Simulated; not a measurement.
System: SrZrO₃, space group Pm-3m (No. 221).

Structure:
```xyz
5
Lattice="4.1299 0.0000 0.0000 0.0000 4.1299 0.0000 0.0000 0.0000 4.1299" Properties=species:S:1:pos:R:3 pbc="T T T"
Sr    2.0650    2.0650    2.0650
Zr    0.0000    0.0000    0.0000
O     0.0000    2.0650    0.0000
O     0.0000    0.0000    2.0650
O     2.0650    0.0000    0.0000
```

How it was computed, with an electronic-structure code: Born effective charges by linear response at the zone centre, in units of the proton charge, Cartesian axes of the given cell; DFT, PBEsol, plane waves, PAW. Level: PBEsol, no spin polarisation.

- periodic directions: 3
- potentials: PAW
- wave cutoff: 420 eV
- k mesh: 6×6×6

Describe the result: the mean Born effective charge of each atom. The cases: Sr; Zr; O 1; O 2; O 3.

The largest in size is that of Zr, 6.00 e, and the charges add up to 0.00 e. O 1, O 2 and O 3 are equally anisotropic; for O 1: its diagonal components run from −4.85 to −1.86 e. The Born charge xx, in e, is 2.575 for Sr, 5.996 for Zr, −1.859 for O 1, −1.859 for O 2 and −4.854 for O 3. The Born charge zz, in e, is 2.575 for Sr, 5.996 for Zr, −1.859 for O 1, −4.854 for O 2 and −1.859 for O 3.

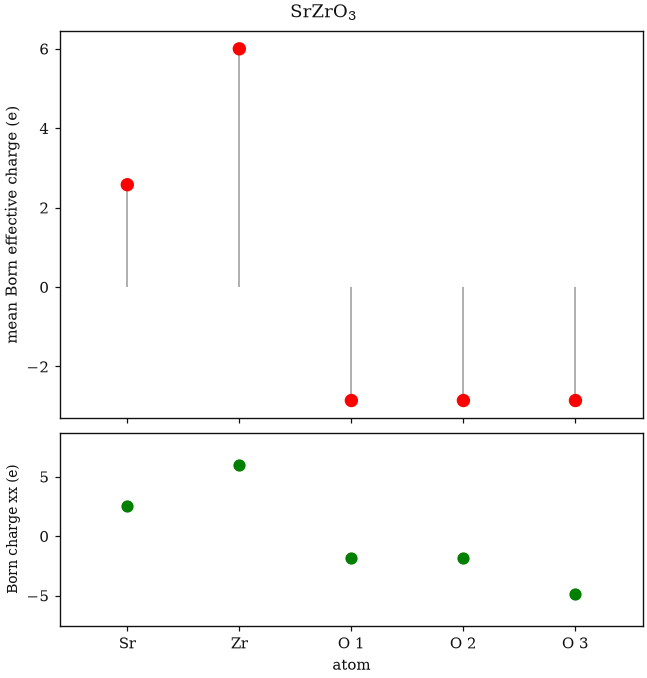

The PBEsol phonon run behind this took 28 s on 4 threads of Arm Neoverse V2, with a peak memory of 0.87 GiB. Command: `dft run input.yaml --threads 4 --pin off --max-ram 6451MiB --backend cpu --events-out ev --progress --plain --runs-dir out`. The host was shared with other jobs. The program was a development build.
